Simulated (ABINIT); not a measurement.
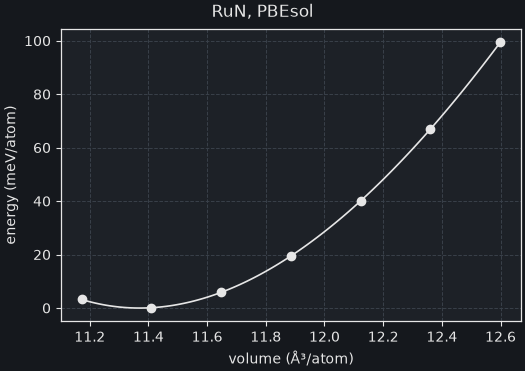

Plotted: energy against volume for RuN, space group F-43m (No. 216).

Starting cell:
```cif
data_structure
_symmetry_space_group_name_H-M 'P 1'
_symmetry_Int_Tables_number 1
_cell_length_a 3.2274
_cell_length_b 3.2274
_cell_length_c 3.2274
_cell_angle_alpha 60.000
_cell_angle_beta 60.000
_cell_angle_gamma 60.000
_cell_volume 23.77
loop_
_atom_site_label
_atom_site_type_symbol
_atom_site_fract_x
_atom_site_fract_y
_atom_site_fract_z
_atom_site_occupancy
Ru1 Ru 0.00000 0.00000 0.00000 1
N1 N 0.25000 0.25000 0.25000 1
```

Calculation (ABINIT 10.8.3): plane-wave DFT, no spin polarisation; energies at scaled volumes of the given cell, shape and fractions fixed, counted from the fit's minimum, third-order Birch-Murnaghan fit. Level: PBEsol.

- k mesh: 10×10×10
- occupations: Fermi–Dirac
- smearing width: 0.05 eV
- potentials: JTH PAW PBE v2.0
- wave cutoff: 707.5 eV
- program settings: ecut fine grid 1306.15 eV

This calculation gives: equilibrium volume 11.37 Å³/atom and bulk modulus 290 GPa.

Now Ru is replaced by Y on all its sites, which gives YN in the same structure. The second calculation uses k mesh 9×9×9. What happens?

The equilibrium volume rises from 11.37 to 17.84 Å³/atom (+57 %) and the bulk modulus falls from 290 to 120 GPa (−59 %).

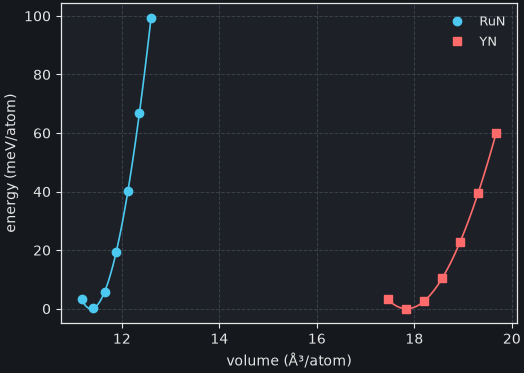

The two results together.

For both, limits of the calculation: pressures at fixed basis lie under the slope of the energies.

V0 and the bulk modulus come from third-order Birch–Murnaghan fits.

Of two timed runs behind this (PBEsol equation of state; inputs of 2 atoms), the shorter took 5.1 min of wall time and the longer 7.7 min, on one thread of Arm Neoverse N1 or Intel Xeon at 2.5 GHz (Skylake/Cascade Lake). Launch command: `abinit run.abi > log 2>&1`. The hosts were shared with other jobs.
